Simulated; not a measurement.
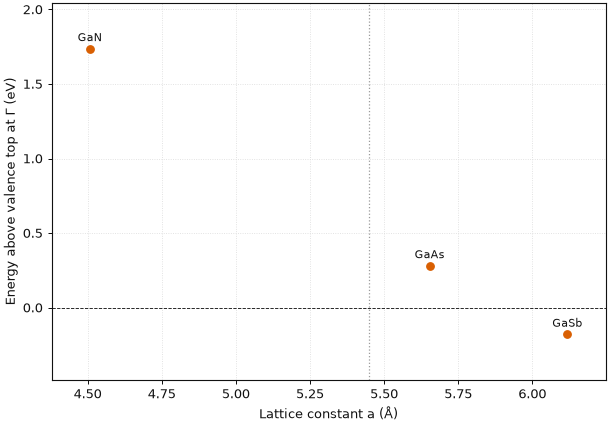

Lowest conduction level at Γ, counted from the valence-band top at Γ, for four zincblende crystals against the lattice constant, each in its database cell. A negative value at Γ means that the s-like level, then filled, lies under the p-like triplet: the bands are inverted and there is no gap. All by LAPW with LDA, without spin-orbit coupling, no moments; potentials: all-electron LAPW (GaN, GaP and GaSb); all-electron LAPW, inner shells corrected to Dirac's equation (GaAs).

| compound | a (Å) | k mesh | Γ (eV) | smallest gap found (eV) |
| --- | --- | --- | --- | --- |
| GaN | 4.507 | 10×10×10 | 1.74 | 1.74 |
| GaAs | 5.654 | 8×8×8 | 0.28 | 0.28 |
| GaSb | 6.118 | 12×12×12 | −0.18 | none |

Question: GaP (a = 5.451 Å, dotted line) is left out. Estimate its value at Γ.

Answer: A straight line through the other values at Γ gives 0.58 eV. The run gives 1.61 eV at Γ, so the line misses by 1.02 eV: a straight line in the lattice constant doesn't capture this level.

Question: How does the value at Γ change from N to Sb?

Answer: GaN 1.74, GaP 1.61, GaAs 0.28 and GaSb −0.18 eV: it falls at each step to the heavier element.

Spin-orbit coupling is left out, which matters for Sb and As. LDA, GGA and most meta-GGA functionals understate gaps. The usual form of GaN is wurtzite. GaP: measured GaP has its conduction bottom near X; the order of its valleys hangs on the functional and the volume. Measured GaSb has a positive gap at its own volume; this functional understates it. The cells are as the databases list them, so they lie at different pressures for this functional. In GaP the smallest gap lies off the points plotted.

Run times: 4 timed runs behind this (inputs of 2 atoms) needed 17 to 55 s of wall time each, on one thread of Arm Neoverse V1 (where recorded). For example: LDA band structure, 17 s; LDA single point, 55 s. Launch command of the longest: `dft run input.yaml --threads 1 --pin off --max-ram 2560MiB --backend cpu --events-out ev --progress --plain --runs-dir out`. Each time covers all that its run computed. Some hosts were shared, and the program was a development build.
